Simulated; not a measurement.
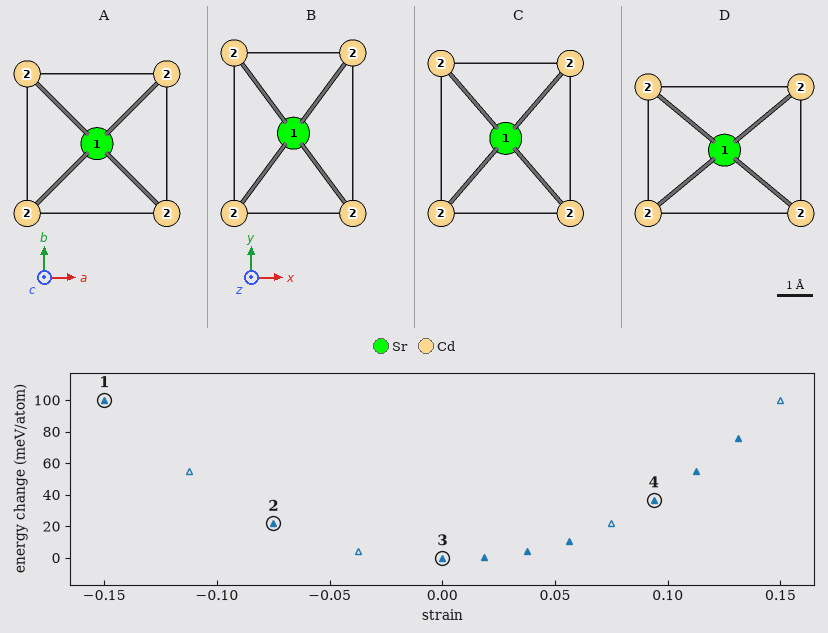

A scan of solid SrCd (Pm-3m): the cell is strained along x and oppositely along y, with the atoms kept at their fractional coordinates. x, y and z are the Cartesian axes of the input. The frames are shuffled; the numbered points of the plot belong to them. Hollow markers are points alike by symmetry, not computed again. A ball-and-stick model of the cell of the calculation, repeated 1 × 1 × 2 with one cell outlined, seen along the c axis.

Theory: DFT PBEsol, scalar-relativistic, plane waves, PAW. (plane-wave cutoff 420 eV; k-point mesh 12 × 12 × 12; occupations gaussian; smearing width 0.15 eV; no spin polarisation). Energies (free energies at the smearing named) are counted from the cell as listed in its source, which wasn't relaxed.

Which frame belongs to which numbered point?

Point 1 is frame B (the strain −0.15, 100.3 meV/atom); 2 is frame C (the strain −0.075, 21.9 meV/atom); 3 is frame A (the strain 0.00, 0.0 meV/atom); 4 is frame D (the strain 0.0937, 36.7 meV/atom). The lowest computed point lies at the strain 0.00 (0.0 meV/atom). The distortion takes the space group from Pm-3m to Pmmm. At the strain −0.15 the cell of the drawing goes a 4.003 → 3.403 Å, b 4.003 → 4.603 Å.

Run times: 8 of the runs behind this (PBEsol single point; inputs of 2 atoms) needed 7.2 to 20 s of wall time each (median 19 s), on one thread of Arm Neoverse V1. Launch command: `dft run input.yaml --threads 1 --pin off --max-ram 2560MiB --backend cpu --events-out ev --progress --plain --runs-dir out`. The hosts were shared, so the times are rough. The program was a development build.
